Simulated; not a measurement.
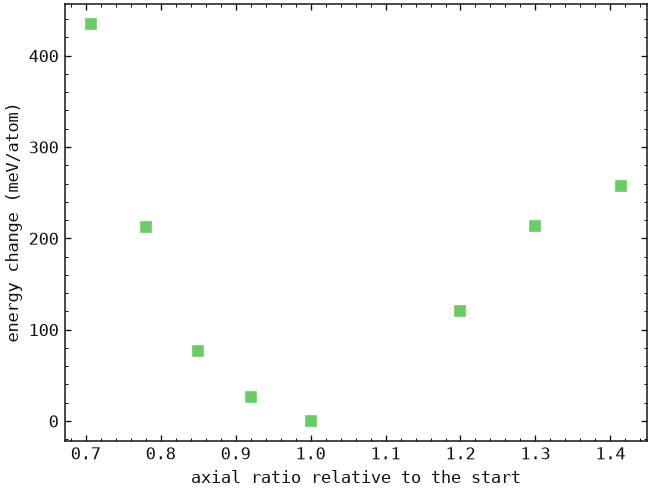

Plotted: energy change against relative axial ratio for Ta, space group Im-3m (No. 229).

Starting cell:
```xyz
1
Lattice="-1.6513 1.6513 1.6513 1.6513 -1.6513 1.6513 1.6513 1.6513 -1.6513" Properties=species:S:1:pos:R:3 pbc="T T T"
Ta    0.0000    0.0000    0.0000
```

How it was computed, with an electronic-structure code: deformation of a crystal at fixed volume, lengths along the axis scaled against those across it, fractional coordinates fixed, by plane-wave density functional theory with PAW datasets, free energies less that of the undisturbed cell, pressure positive in compression; scalar-relativistic. Level: r2SCAN, no spin polarisation.

wave cutoff 500 eV; k mesh 22×22×22; occupations Gaussian; smearing width 0.15 eV; k shift (0, 0, 0) (mesh steps); start as given; path tetragonal; axis direction (0, 0, 1) (Cartesian unit vector).

From this curve and the settings, what does the calculation give for the pressure at the same points?

The pressure goes from 8.292 GPa at relative axial ratio 0.707 to 7.108 GPa at 1.414, not monotonically, with a low of 0.628 GPa at 1.000.

```tsv
axial ratio relative to the start	pressure (GPa)
0.707	8.292
0.780	5.694
0.850	3.102
0.920	1.093
1.000	0.628
1.200	3.380
1.300	5.718
1.414	7.108
```

Limits of the calculation: reference crystal is not relaxed.

Run times: 8 of the runs behind this (r2SCAN single point) needed 8.4 to 28 s of wall time each (median 21 s), on one thread of Arm Neoverse V1. Launch command: `dft run input.yaml --threads 1 --pin off --max-ram 2560MiB --backend cpu --events-out ev --progress --plain --runs-dir out`. The hosts were shared with other jobs. The program was a development build.
